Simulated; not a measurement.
MoP and related structures: several calculations on one system

### Relaxation

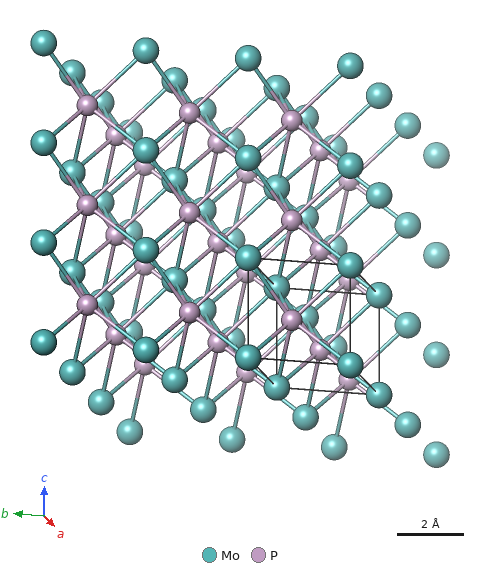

Starting structure of a crystal of MoP (set up in P-6m2). The picture is a ball-and-stick view of the cell of the calculation, repeated 3 × 3 × 3 with one cell outlined, seen from a free direction.

These are results of DFT PBE, scalar-relativistic, plane waves, PAW, not measurements.

Input file:
```yaml
crystal:
  lattice:
    - [3.2230000535, 0.0, 0.0]
    - [-1.6115000268, 2.7911999227, 0.0]
    - [0.0, 0.0, 3.191]
  atoms:
    - { symbol: Mo, position: [0.0, 0.0, 0.0] }
    - { symbol: P, position: [0.3333333333, 0.6666666667, 0.5] }
basis:
  ecutwfc: 420
kpoints:
  mp_grid: { grid: [18, 18, 14] }
hamiltonian:
  xc: pbe
scf:
  occupations: { method: gaussian, width: 0.1 }
output:
  forces: true
  stress: true
  eigenvalues: true
  write_density: true
  write_potential: true
  elf: true
  volumetric_format: npy
relax:
  adjacent_minimum: "off"
  f_tol: 0.005
  max_steps: 80
  cell: { stress_tol: 0.05 }
```

Launched with:
```bash
dft run input.yaml --threads 1 --pin off --max-ram 2560MiB --backend cpu --events-out ev --progress --plain --runs-dir out
```

Q: Where does the relaxation end?

A: The atoms keep their places relative to the cell (all moves are under 0.005 Å). Cell: a = b 3.223 → 3.241 Å (+0.6 %), c 3.191 → 3.195 Å (+0.1 %). Volume +1.3 %. Among the contacts that change: Mo1–P2 2.451 → 2.460 Å. The space group stays P-6m2 (No. 187). Over 2 accepted moves (3 points after the start) the energy falls by 1.5 meV per atom. All forces vanish by symmetry, so only the cell relaxes. Pressure: 2.69 GPa at the start and −0.01 GPa at the end. The SCF was repeated once at an unchanged geometry on a basis and grid sized afresh for the cell, which shifted the energy by less than 0.05 meV per atom at most. The run took 43 s on 1 thread of Arm Neoverse V2, on a shared host, peak memory 0.44 GiB.

### Relaxation

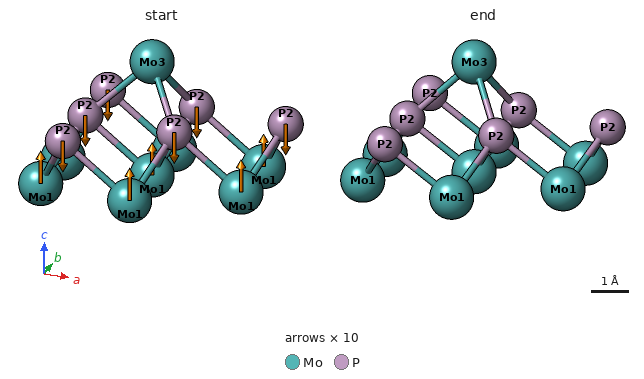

The structure of a slab of composition Mo$_{4}$P$_{3}$ (cut from the P-6m2 phase) before (left) and after (right) a relaxation, at one scale. The orange arrows give the displacements, 10 times their true length.

The picture is a ball-and-stick view of the atoms within 4.2 Å of the atom that moves most (axes of the 2 × 2 repeat of the cell, outlined in the plane, without the vacuum), seen slightly off an axis.

Case: (0 0 1) slab, atoms relaxed. The slab is the (0 0 1) face of MoP.

The calculation used an electronic-structure code, DFT PBE, scalar-relativistic, plane waves, PAW.

The input:
```yaml
crystal:
  lattice:
    - [3.2410431072, 0.0, 0.0]
    - [-1.6205215536, 2.8068256656, 0.0]
    - [0.0, 0.0, 24.5856799856]
  atoms:
    - { symbol: Mo, position: [0.0, 0.0, 0.3050556261] }
    - { symbol: P, position: [0.3333333333, 0.6666666667, 0.370037084] }
    - { symbol: Mo, position: [0.0, 0.0, 0.435018542] }
    - { symbol: P, position: [0.3333333333, 0.6666666667, 0.5] }
    - { symbol: Mo, position: [0.0, 0.0, 0.564981458] }
    - { symbol: P, position: [0.3333333333, 0.6666666667, 0.629962916] }
    - { symbol: Mo, position: [0.0, 0.0, 0.6949443739] }
basis:
  ecutwfc: 420
kpoints:
  mp_grid: { grid: [12, 12, 1] }
hamiltonian:
  xc: pbe
scf:
  occupations: { method: gaussian, width: 0.1 }
output:
  forces: true
  eigenvalues: true
relax:
  adjacent_minimum: "off"
  f_tol: 0.02
  max_steps: 60
efield:
  axis: 3
  dipole_correction: true
  ramp_width: 0.04
```

Command:
```bash
dft run input.yaml --threads 1 --pin off --max-ram 2560MiB --backend cpu --events-out ev --progress --plain --runs-dir out
```

Summarise the run.

Answer. The largest moves, 0.093 Å, are those of Mo1 and Mo7. Mo1 goes along the normal (+c). Largest moves by element: Mo 0.093 Å, P 0.089 Å. The cell doesn't change. Among the contacts that change: Mo1–P2 2.460 → 2.346 Å, P2–Mo3 2.460 → 2.515 Å. Among the angles between lasting bonds that change: P2–Mo1–P2 82.4° → 87.4°. The energy falls by 0.387 eV per cell of the calculation in 3 geometry steps. The largest force component goes from 2.1 to 0.015 eV/Å.

### A change

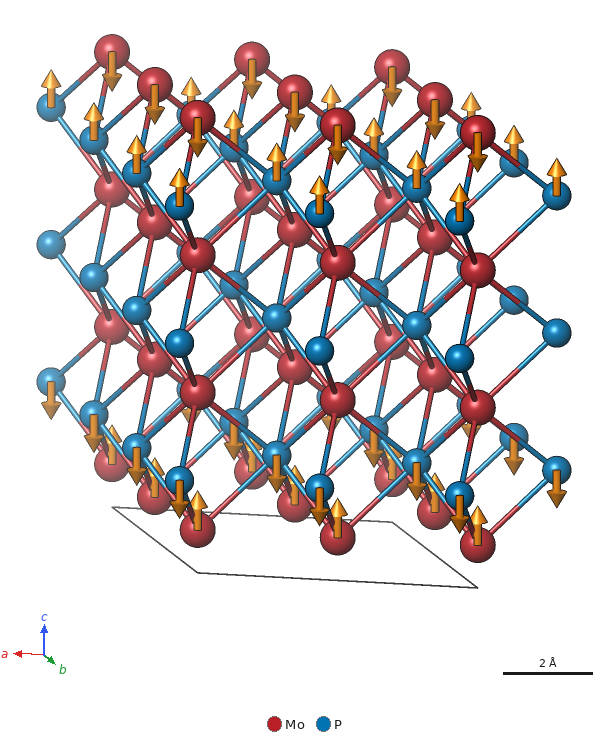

A (0 0 1) slab of MoP as cut from the relaxed bulk. The orange arrows show how the atoms are displaced, magnified 10 times. A ball-and-stick model of the 2 × 2 repeat of the cell, outlined in the plane, without the vacuum, seen from a free direction.

Method: DFT PBE, scalar-relativistic, plane waves, PAW. Settings: plane-wave cutoff 420 eV; occupations gaussian; smearing width 0.1 eV; no spin polarisation. The k-mesh is chosen for each cell (12×12×11, 12×12×1).

### What was done to the structure, and with what result?

The atoms of the slab are relaxed at the bulk's in-plane cell. The slab isn't stoichiometric; relaxing it gains 0.343 J/m². The top spacing, between the Mo and P planes, goes from 1.60 to 1.42 Å (−11.4 %), the bottom one (Mo to P) from 1.60 to 1.42 Å (−11.4 %). The work function of the top face goes from 4.25 to 4.10 eV. The lattice vectors keep their values. The largest moves relative to the layer's centre, 0.093 Å, are those of Mo atoms. Largest moves by element: Mo 0.093 Å, P 0.089 Å. Near-neighbour distances before and after: Mo–P 2.460 → 2.346 to 2.515 Å.
